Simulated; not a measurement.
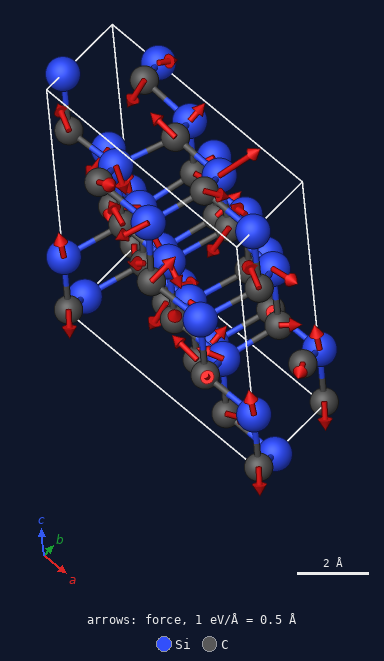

Starting geometry of solid SiC (set up in P1) with the computed forces as red arrows. A ball-and-stick model of the cell of the calculation, seen slightly off an axis.

These are results of DFT PBE, scalar-relativistic, plane waves, PAW, not measurements.

The input:
```yaml
crystal:
  lattice:
    - [-4.3797259396, -4.3797259396, 4.3797259396]
    - [4.3797259396, -4.3797259396, -4.3797259396]
    - [4.3797259396, 4.3797259396, 4.3797259396]
  atoms:
    - { symbol: Si, position: [0.2542358879, 0.752469611, 0.2395546047] }
    - { symbol: Si, position: [0.0085182149, 0.7590842155, 0.5158922576] }
    - { symbol: Si, position: [0.4923370345, 0.5024748086, 0.2477866927] }
    - { symbol: Si, position: [0.2575436629, 0.5105292072, 0.5024183676] }
    - { symbol: Si, position: [-0.0116579697, 0.5022080543, 0.7462102646] }
    - { symbol: Si, position: [0.7574972239, 0.7520967605, 0.7556563699] }
    - { symbol: Si, position: [0.4971090412, 0.7408244606, -0.0063549854] }
    - { symbol: Si, position: [0.0034153671, 0.0032281964, 0.2496144602] }
    - { symbol: Si, position: [0.7550276042, 0.2528352606, 0.2509163051] }
    - { symbol: Si, position: [0.4974885209, 0.2527860844, 0.5053885965] }
    - { symbol: Si, position: [0.2493227113, 0.2531318618, 0.7592115048] }
    - { symbol: Si, position: [-0.0011917487, 0.2513214726, -0.0039574596] }
    - { symbol: Si, position: [0.7381093515, 0.4935361368, -0.0082871936] }
    - { symbol: Si, position: [0.7515783377, 0.0005663319, 0.4987459431] }
    - { symbol: Si, position: [0.5069616332, 0.0042237161, 0.7601666231] }
    - { symbol: Si, position: [0.2461156488, -0.0067128958, 0.0035625565] }
    - { symbol: C, position: [0.2528643677, 0.5037395111, 0.2514925001] }
    - { symbol: C, position: [-0.0076533955, 0.4987173532, 0.4980840787] }
    - { symbol: C, position: [0.4980640625, 0.2550163903, 0.246117741] }
    - { symbol: C, position: [0.257338236, 0.2507615331, 0.5030312427] }
    - { symbol: C, position: [0.0034365525, 0.2455752649, 0.7466203755] }
    - { symbol: C, position: [0.7580482065, 0.5069866924, 0.7675895516] }
    - { symbol: C, position: [0.5049368626, 0.4982494478, -0.0023978413] }
    - { symbol: C, position: [0.9999003267, 0.7576969705, 0.2534080237] }
    - { symbol: C, position: [0.7497018057, -0.0056928309, 0.2506610762] }
    - { symbol: C, position: [0.4943925201, -0.0060042771, 0.4894433008] }
    - { symbol: C, position: [0.2439936857, 0.0082423684, 0.7542173646] }
    - { symbol: C, position: [-0.000407263, 0.0046889895, 0.0098537781] }
    - { symbol: C, position: [0.7449701769, 0.2437819662, 0.0002208359] }
    - { symbol: C, position: [0.7473054851, 0.7532201014, 0.498813947] }
    - { symbol: C, position: [0.4909759573, 0.746449705, 0.7529469209] }
    - { symbol: C, position: [0.2563179336, 0.74903701, 0.004554425] }
basis:
  ecutwfc: 420
  xc_grid: 2
kpoints:
  mp_grid: { grid: [2, 2, 2], shift: [0.5, 0.5, 0.5] }
hamiltonian:
  xc: pbe
scf:
  occupations: { method: gaussian, width: 0.02 }
output:
  forces: true
  stress: false
  eigenvalues: true
relax:
  adjacent_minimum: "off"
  f_tol: 0.03
  max_steps: 25
```

Launched with:
```bash
dft run input.yaml --threads 8 --pin off --max-ram 16384MiB --backend cpu --events-out ev --progress --plain --runs-dir out
```

Q: Is this structure relaxed? If not, where do the atoms go?

A: It isn't relaxed: the largest force vector, on Si13, is 3.34 eV/Å. The atoms end up moving mostly along the starting forces (cosine between the two patterns 0.91). The energy falls by 55.9 meV per atom in 2 accepted moves (3 points after the start). Largest force component: 3.1 eV/Å at the start, 0.012 eV/Å at the end. 1 step only repeated the SCF at the same geometry. The atom that moves furthest is Si1 (0.11 Å along [−1 0 3]). By element the largest moves are Si 0.11 Å, C 0.10 Å. The cell doesn't change. Near-neighbour distances that change, for instance: Si1–C32 1.780 → 1.895 Å, Si13–C22 1.789 → 1.896 Å, Si15–C26 1.998 → 1.896 Å, Si13–C23 1.796 → 1.896 Å. Bond angles that change, for instance: Si5–C22–Si13 116.7° → 109.5°, C18–Si2–C27 115.9° → 109.5°, Si2–C30–Si6 104.2° → 109.5°. The space group (tolerance 0.01 Å) goes from P1 (No. 1) to F-43m (No. 216).

The PBE relaxation behind this (32 atoms in its input) took 19 s of wall time on 8 threads of Arm Neoverse N1, with a peak memory of 0.91 GiB. The host was shared, so the time is rough. The program was a development build.
